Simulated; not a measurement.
Structure data:

```
Li
1.0
     3.50000    0.00000    0.00000
     0.00000    3.50000    0.00000
     0.00000    0.00000    3.39500
Li
2
Cartesian
  0.0000 0.0000 0.0000
  1.7500 1.7500 1.6975
```

**Before looking at a picture, describe the arrangement of atoms.**

The element is lithium. Space group I4/mmm (No. 139), lattice body-centred tetragonal. The cell holds two atoms. The Li atoms are each bonded to eight Li in a cubic arrangement at 3.00 Å. The bonds build a three-dimensional framework.

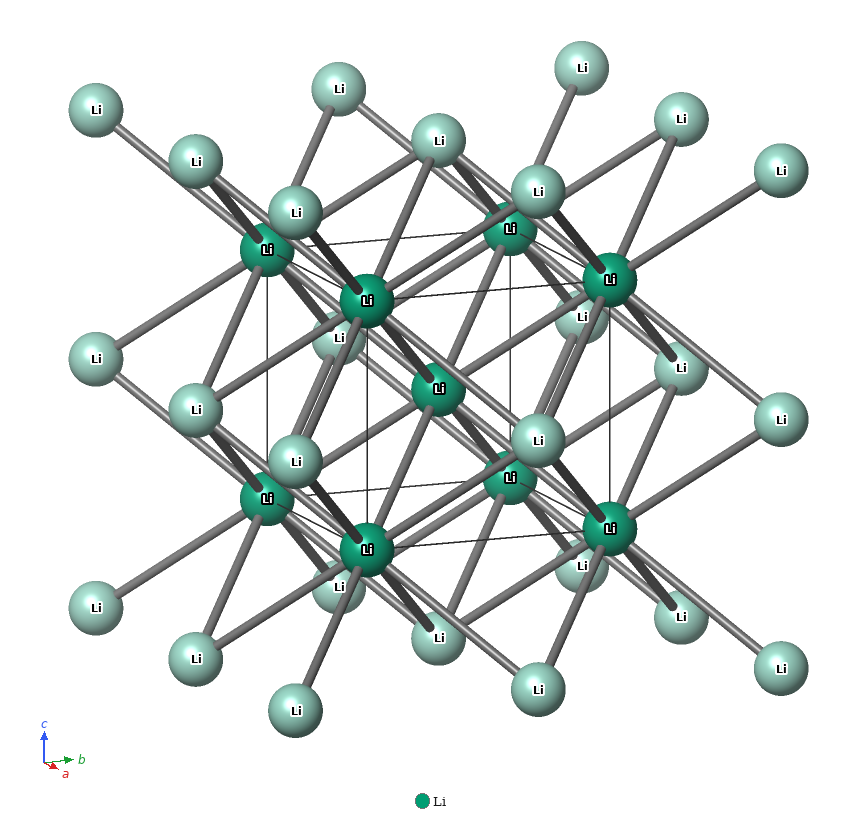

An orthographic ball-and-stick view of the structure, slightly off an axis. The edges of the conventional unit cell are marked. The first bonded neighbours in the surrounding cells are also shown, in fainter colours.

The structure comes from a measured structure from the Crystallography Open Database. The cell was then strained or its atoms displaced on purpose. It was run through an electronic-structure code as a DFT input.

The run behind this took 4 s on one thread of Intel Xeon Platinum 8488C (Sapphire Rapids), with a peak memory of 0.25 GiB. The host was shared with other jobs. The program was a development build.
